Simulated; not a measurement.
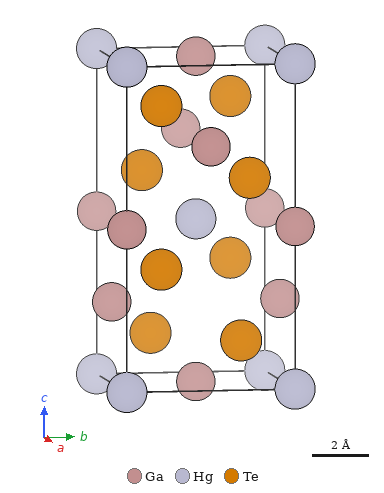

The image is a spheres-only drawing of a crystal, viewed slightly off an axis. The edges of the conventional unit cell are marked.

Ga2HgTe4, space group I-4 (No. 82), a = 6.207 Å, b = 6.207 Å, c = 11.888 Å, α = 90.00°, β = 90.00°, γ = 90.00°. It derives from a structure listed in the Materials Project. Earlier steps of the study, as a rule a relaxation of our own, may have changed the cell and positions, so they can lie some per cent off the listed ones. A calculation with the program used it as input.

This one geometry was computed with an electronic-structure code (DFT, plane waves, PAW) at five levels of theory: PBE, PBE with spin-orbit coupling, PBE0, HSE06 and r2SCAN. It was relaxed beforehand with r2SCAN.

> Which level gives the highest pressure at this volume, and what does that say about its equilibrium volume?

Highest: PBE (1.4 GPa) and PBE with spin-orbit coupling (1.4 GPa), which points to the largest equilibrium volume. Lowest, with the smallest volume: PBE0 (-0.2 GPa), HSE06 (-0.1 GPa) and r2SCAN (0.0 GPa). Levels within 0.5 GPa of each other can't be told apart.

> How does the band gap change with the level of theory?

PBE with spin-orbit coupling: a gap of 0.49 eV, direct; PBE: a gap of 0.76 eV, direct; r2SCAN: a gap of 1.11 eV, direct; HSE06: a gap of 1.48 eV, direct; PBE0: a gap of 2.06 eV, direct.

> Collect the results in a table.

| level | cutoff (eV) | k-mesh of the run's cell | gap (eV) | pressure (GPa) |
| --- | --- | --- | --- | --- |
| PBE | 420 | 6×6×6 | 0.76 | 1.4 |
| PBE with spin-orbit coupling | 420 | 6×6×6 | 0.49 | 1.4 |
| PBE0 | 420 | 4×4×4 | 2.06 | -0.2 |
| HSE06 | 420 | 4×4×4 | 1.48 | -0.1 |
| r2SCAN | 500 | 6×6×6 | 1.11 | 0.0 |

Gaps are taken on the k-mesh or band path of each run.

Timing: 5 timed runs behind this (inputs of 7 atoms) took 23 s to 4.6 min of wall time each (median 1.9 min), on 4 threads of Arm Neoverse V2. For example: PBE band structure, 23 s; r2SCAN single point, 37 s; HSE06 single point, 4.5 min; PBE0 single point, 4.6 min. Launch command: `dft run input.yaml --threads 4 --pin off --max-ram 5529MiB --backend cpu --events-out ev --progress --plain --runs-dir out`. Each time covers all that its run computed. The hosts were shared, and the program was a development build.
